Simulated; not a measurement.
Run report: Zr₆IrSi₅O₂₄, geometry relaxation (part 3 of 3)

The same run, continued: Zr₆IrSi₅O₂₄ (defect cell, 36 atoms in the cell); DFT PBE, scalar-relativistic, plane waves, PAW, spin-polarised; cutoff 420 eV, 2×2×2 k-mesh, Gaussian smearing of 0.01 eV, collinear spins. The structure derives from a Materials Project entry. It belongs to a series of runs on one base structure; here: Ir on a Si site (b), charge +0, atoms relaxed at the host's cell, started again with a moment of 3 μB.

Trajectory as extended XYZ (Å, eV, eV/Å), 2 frames, from step=1 to step=2:
```
36
Lattice="6.6775 0.0000 0.0000 0.0000 -6.6775 0.0000 -3.3388 3.3388 -9.0352" Properties=species:S:1:pos:R:3:forces:R:3 step=1 energy=-53878.91585
Zr    0.0299   -6.6941    0.1097    0.0029   0.0010   0.0040
Zr   -0.0321    0.0206   -6.1417   -0.0001   0.0028   0.0001
Zr    3.3491   -3.3298   -3.0161    0.0023   0.0030   0.0007
Zr   -0.0026   -3.2887   -4.5767   -0.0018  -0.0050   0.0003
Zr    3.4118    0.0009   -1.4551   -0.0043   0.0001  -0.0019
Zr    3.3235   -0.0064   -7.5349    0.0009  -0.0019   0.0005
Ir    0.1084    0.0715   -3.0234   -0.0019  -0.0003  -0.0040
Si    0.0003   -0.0013   -9.0661    0.0005  -0.0009   0.0030
Si    3.3323   -3.3359   -6.0010    0.0014   0.0013  -0.0028
Si    3.3294    0.0039   -4.5334   -0.0018  -0.0026  -0.0032
Si    0.0028   -3.3420   -1.4967   -0.0033  -0.0020   0.0005
Si    0.0299   -3.3180   -7.5332   -0.0025  -0.0002  -0.0002
O     3.3253    2.1090   -7.0753   -0.0007   0.0002   0.0007
O    -0.1679   -1.1995   -4.3750    0.0011   0.0045   0.0006
O     3.3489   -4.5633   -1.1079   -0.0007  -0.0019   0.0000
O     4.5144    0.0182   -5.6675    0.0025  -0.0009  -0.0012
O     1.2140   -3.3273   -2.6129    0.0031  -0.0012  -0.0032
O     1.2489   -3.3141   -8.5917   -0.0013   0.0011   0.0011
O     2.0778    0.0026   -5.5924    0.0027   0.0003  -0.0012
O     5.4609   -3.3257   -2.5998    0.0019   0.0007   0.0022
O    -1.2039   -3.3138   -8.5621    0.0003   0.0027  -0.0021
O    -0.1247    1.2876   -4.3960   -0.0003   0.0014  -0.0002
O     3.3405   -2.1120   -1.0987    0.0001  -0.0004   0.0003
O     3.3317   -2.1061   -7.0779   -0.0011  -0.0002   0.0016
O     2.1112   -3.3291   -4.9205   -0.0028  -0.0006   0.0020
O     5.4992   -0.1118   -1.6645   -0.0015  -0.0006  -0.0018
O    -1.2336   -0.0078   -7.9929    0.0005   0.0001   0.0000
O     3.3557    1.2169   -3.4201   -0.0019   0.0013   0.0021
O     0.0209   -2.1445   -0.3760   -0.0010   0.0034   0.0008
O     0.0365   -2.0966   -6.4796    0.0002   0.0003  -0.0003
O     3.3552   -1.2140   -3.4281    0.0013   0.0014  -0.0021
O     0.0031   -4.5791   -0.4203    0.0001  -0.0002  -0.0004
O     0.0361    2.1296   -6.4980    0.0026  -0.0005   0.0019
O     1.3078   -0.0642   -1.6340    0.0052  -0.0062   0.0047
O     1.2285    0.0001   -7.9875   -0.0003  -0.0005  -0.0007
O     4.5612   -3.3359   -4.9353   -0.0023   0.0007  -0.0011
36
Lattice="6.6775 0.0000 0.0000 0.0000 -6.6775 0.0000 -3.3388 3.3388 -9.0352" Properties=species:S:1:pos:R:3:forces:R:3 step=2 energy=-53878.91585
Zr    0.0299   -6.6941    0.1097    0.0028   0.0009   0.0035
Zr   -0.0321    0.0206   -6.1417   -0.0001   0.0027  -0.0004
Zr    3.3491   -3.3298   -3.0161    0.0023   0.0030   0.0008
Zr   -0.0026   -3.2887   -4.5767   -0.0018  -0.0047   0.0002
Zr    3.4118    0.0009   -1.4551   -0.0041   0.0001  -0.0019
Zr    3.3235   -0.0064   -7.5349    0.0009  -0.0019   0.0005
Ir    0.1084    0.0715   -3.0234   -0.0021  -0.0002  -0.0041
Si    0.0003   -0.0013   -9.0661    0.0005  -0.0009   0.0030
Si    3.3323   -3.3359   -6.0010    0.0014   0.0013  -0.0028
Si    3.3294    0.0039   -4.5334   -0.0017  -0.0027  -0.0032
Si    0.0028   -3.3420   -1.4967   -0.0033  -0.0020   0.0005
Si    0.0299   -3.3180   -7.5332   -0.0025  -0.0001  -0.0001
O     3.3253    2.1090   -7.0753   -0.0007   0.0002   0.0007
O    -0.1679   -1.1995   -4.3750    0.0011   0.0044   0.0007
O     3.3489   -4.5633   -1.1079   -0.0007  -0.0019   0.0001
O     4.5144    0.0182   -5.6675    0.0025  -0.0009  -0.0013
O     1.2140   -3.3273   -2.6129    0.0032  -0.0012  -0.0033
O     1.2489   -3.3141   -8.5917   -0.0013   0.0011   0.0012
O     2.0778    0.0026   -5.5924    0.0026   0.0003  -0.0013
O     5.4609   -3.3257   -2.5998    0.0019   0.0007   0.0021
O    -1.2039   -3.3138   -8.5621    0.0003   0.0027  -0.0021
O    -0.1247    1.2876   -4.3960   -0.0003   0.0013  -0.0001
O     3.3405   -2.1120   -1.0987    0.0001  -0.0004   0.0003
O     3.3317   -2.1061   -7.0779   -0.0011  -0.0003   0.0017
O     2.1112   -3.3291   -4.9205   -0.0027  -0.0007   0.0020
O     5.4992   -0.1118   -1.6645   -0.0014  -0.0006  -0.0019
O    -1.2336   -0.0078   -7.9929    0.0006   0.0001   0.0000
O     3.3557    1.2169   -3.4201   -0.0019   0.0014   0.0021
O     0.0209   -2.1445   -0.3760   -0.0010   0.0035   0.0009
O     0.0365   -2.0966   -6.4796    0.0002   0.0003  -0.0003
O     3.3552   -1.2140   -3.4281    0.0013   0.0013  -0.0021
O     0.0031   -4.5791   -0.4203    0.0001  -0.0003  -0.0003
O     0.0361    2.1296   -6.4980    0.0026  -0.0005   0.0019
O     1.3078   -0.0642   -1.6340    0.0052  -0.0062   0.0048
O     1.2285    0.0001   -7.9875   -0.0004  -0.0005  -0.0007
O     4.5612   -3.3359   -4.9353   -0.0024   0.0007  -0.0012
```

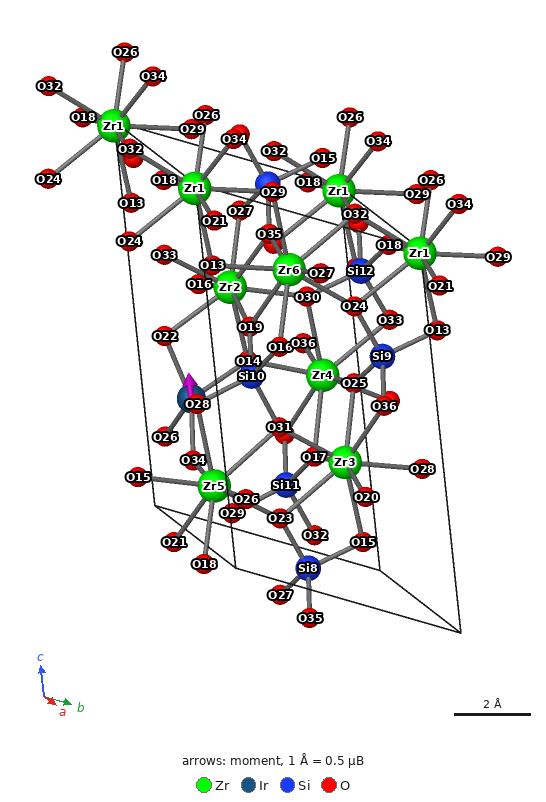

Magnetic moments of the sites as pink arrows (ball-and-stick view of the cell of the calculation, seen slightly off an axis; bonded neighbours outside the cell are drawn too; atoms are numbered from 1 in the order of the input); small moments hardly show. The run is collinear, so the axis drawn is arbitrary. Site moments: Ir7 (0.35 μB); O14, O22, O26, O34 (0.06 μB). They are counted near the atoms and needn't add up to the moment of the cell.

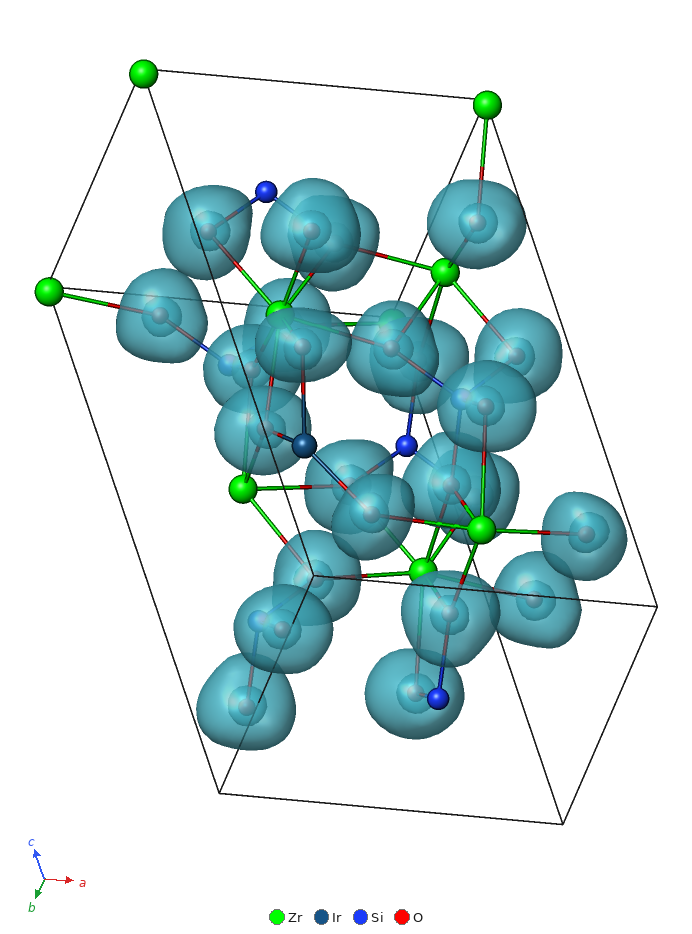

Isosurface of the ELF at 0.7 (cyan), seen at an oblique angle. Only the valence region is drawn (cores and ρ < 0.01 e/Å³ removed). Sticks mark near contacts. The outline is the calculation cell. Profiles from the grid: Si–O (1.61 Å): the ELF peaks at about 0.85 between the atoms (a polar covalent bond). Ir–O (1.84 Å): the ELF peaks at about 0.75 in the valence shell of O, 0.6 Å from its nucleus, and drops to about 0.30 between the two atoms. The fields are those of the smooth PAW valence density.

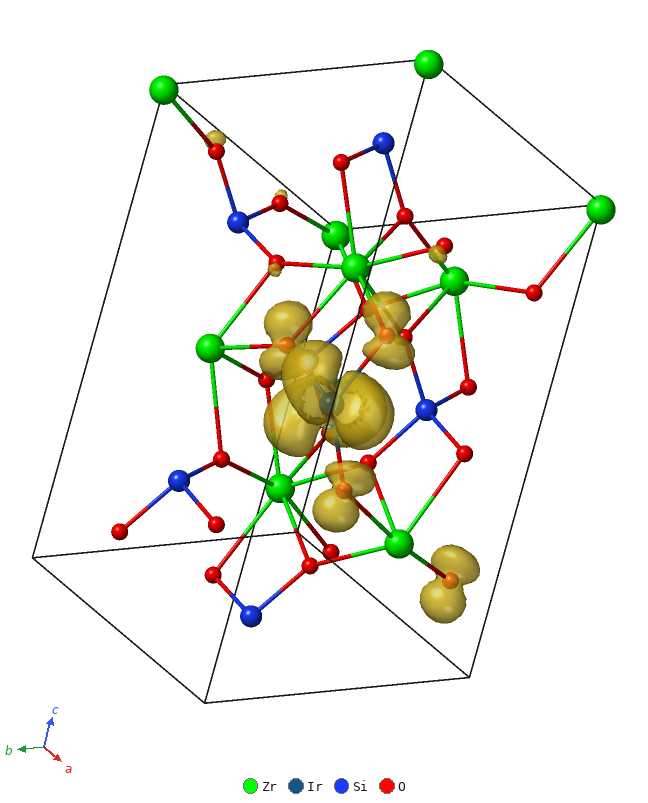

Isosurfaces of the spin density (up minus down) at +0.02 (yellow) and −0.02 e/Å³ (cyan), seen at an oblique angle. Sticks mark near contacts. The outline is the calculation cell. The largest spin moments sit on Ir: +0.4 μB in one cell of 36 atoms. The cell of the calculation (36 atoms) carries 1.0 μB net.

The run was set up as follows.

Input file:
```yaml
crystal:
  lattice:
    - [6.6775196843, 0.0, 0.0]
    - [0.0, -6.6775196843, 0.0]
    - [-3.3387598421, 3.3387598421, -9.0352118117]
  atoms:
    - { symbol: Zr, position: [-0.0015971195, 0.9964164962, -0.0121417015] }
    - { symbol: Zr, position: [0.3350666533, 0.3367901085, 0.679756405] }
    - { symbol: Zr, position: [0.6684526249, 0.6655681026, 0.3338163425] }
    - { symbol: Zr, position: [0.2528866076, 0.745773715, 0.5065374654] }
    - { symbol: Zr, position: [0.5914610046, 0.0803878403, 0.161052474] }
    - { symbol: Zr, position: [0.9146935205, 0.417929876, 0.8339516422] }
    - { symbol: Ir, position: [0.1835373102, 0.1566032146, 0.3346210309], spin: 3.0 }
    - { symbol: Si, position: [0.5017528505, 0.5019097029, 1.0034183533] }
    - { symbol: Si, position: [0.8311127521, 0.8316529977, 0.6641737717] }
    - { symbol: Si, position: [0.7494807992, 0.2502887724, 0.5017516949] }
    - { symbol: Si, position: [0.08324944, 0.5833126195, 0.1656469134] }
    - { symbol: Si, position: [0.4213561622, 0.913766307, 0.8337577274] }
    - { symbol: O, position: [0.889515617, 0.0757089243, 0.7830771682] }
    - { symbol: O, position: [0.2169637051, 0.4217455442, 0.4842124513] }
    - { symbol: O, position: [0.5628369332, 0.744691515, 0.1226256762] }
    - { symbol: O, position: [0.9896928461, 0.3109121448, 0.6272691633] }
    - { symbol: O, position: [0.326405924, 0.6428798498, 0.2891896232] }
    - { symbol: O, position: [0.6624863059, 0.9717614004, 0.9509146492] }
    - { symbol: O, position: [0.6206447257, 0.3090852645, 0.6189523604] }
    - { symbol: O, position: [0.9616685786, 0.6419131083, 0.2877388533] }
    - { symbol: O, position: [0.2935353508, 0.9700767638, 0.947639471] }
    - { symbol: O, position: [0.224601719, 0.0504413326, 0.4865458369] }
    - { symbol: O, position: [0.5610611001, 0.3770899257, 0.1216028772] }
    - { symbol: O, position: [0.8906283901, 0.7070817833, 0.7833640609] }
    - { symbol: O, position: [0.5884592975, 0.7708430531, 0.5445876208] }
    - { symbol: O, position: [0.9156487993, 0.1088595299, 0.1842257909] }
    - { symbol: O, position: [0.2575822312, 0.4434868827, 0.8846416669] }
    - { symbol: O, position: [0.6918039067, 0.0070192829, 0.3785274716] }
    - { symbol: O, position: [0.02392955, 0.3419568323, 0.0416121222] }
    - { symbol: O, position: [0.3640371245, 0.6725477504, 0.7171467253] }
    - { symbol: O, position: [0.6921757917, 0.3715175164, 0.3794140338] }
    - { symbol: O, position: [0.0237282406, 0.7090131197, 0.0465219913] }
    - { symbol: O, position: [0.3649935662, 0.0406778542, 0.7191833599] }
    - { symbol: O, position: [0.2862815128, 0.100046445, 0.180853114] }
    - { symbol: O, position: [0.6260018769, 0.4420067157, 0.8840466394] }
    - { symbol: O, position: [0.9561838793, 0.7726807152, 0.546226314] }
  host:
    lattice:
      - [-3.3387598421, 3.3387598421, 3.0117372706]
      - [3.3387598421, -3.3387598421, 3.0117372706]
      - [3.3387598421, 3.3387598421, -3.0117372706]
    atoms:
      - { symbol: Zr, position: [0.0, 0.0, 0.0] }
      - { symbol: Zr, position: [0.75, 0.25, 0.5] }
      - { symbol: Si, position: [0.5, 0.5, 0.0] }
      - { symbol: Si, position: [0.25, 0.75, 0.5] }
      - { symbol: O, position: [0.135905151, 0.3196650475, 0.8162401034] }
      - { symbol: O, position: [0.0696650475, 0.7534249441, 0.6837598966] }
      - { symbol: O, position: [0.0696650475, 0.385905151, 0.3162401034] }
      - { symbol: O, position: [0.5034249441, 0.3196650475, 0.1837598966] }
      - { symbol: O, position: [0.6803349525, 0.4965750559, 0.8162401034] }
      - { symbol: O, position: [0.614094849, 0.9303349525, 0.6837598966] }
      - { symbol: O, position: [0.2465750559, 0.9303349525, 0.3162401034] }
      - { symbol: O, position: [0.6803349525, 0.864094849, 0.1837598966] }
basis:
  ecutwfc: 420
  xc_grid: 2
kpoints:
  mp_grid: { grid: [2, 2, 2], shift: [0.0, 0.0, 0.0] }
hamiltonian:
  xc: pbe
scf:
  occupations: { method: gaussian, width: 0.01 }
output:
  forces: true
  stress: false
  eigenvalues: true
  populations: true
  charged_corrections:
    defect_position: [0.16666667, 0.16666667, 0.33333333]
    epsilon: [[13.9347, 0.0, 0.0], [0.0, 13.9347, 0.0], [0.0, 0.0, 12.8306]]
  write_density: true
  write_potential: true
  elf: true
  volumetric_format: npy
magnetization:
  spin_polarized: true
relax:
  adjacent_minimum: "off"
  f_tol: 0.025
  max_steps: 45
```

Launch command:
```bash
dft run input.yaml --threads 4 --pin off --max-ram 10240MiB --backend cpu --events-out ev --progress --plain --runs-dir out
```

Key numbers:

```csv
quantity,value
outcome,converged
electrons treated,253
free energy,−53878.9159 eV
Fermi energy,10.355 eV
gap on the k-point mesh,0.62 eV
net moment of the cell,1.00 μB
integrated absolute moment,1.06 μB
final volume,402.87 Å³
largest force (length of the vector) at the end,0.009 eV/Å
hardware,"4 threads of Intel Xeon @ 2.50GHz (Skylake/Cascade Lake), 189 GiB of memory available, shared host"
wall time,91 s (CPU time 5.5 min)
peak memory,2.1 GiB
```

Remarks:

Spin–orbit coupling is left out, which matters for Ir.
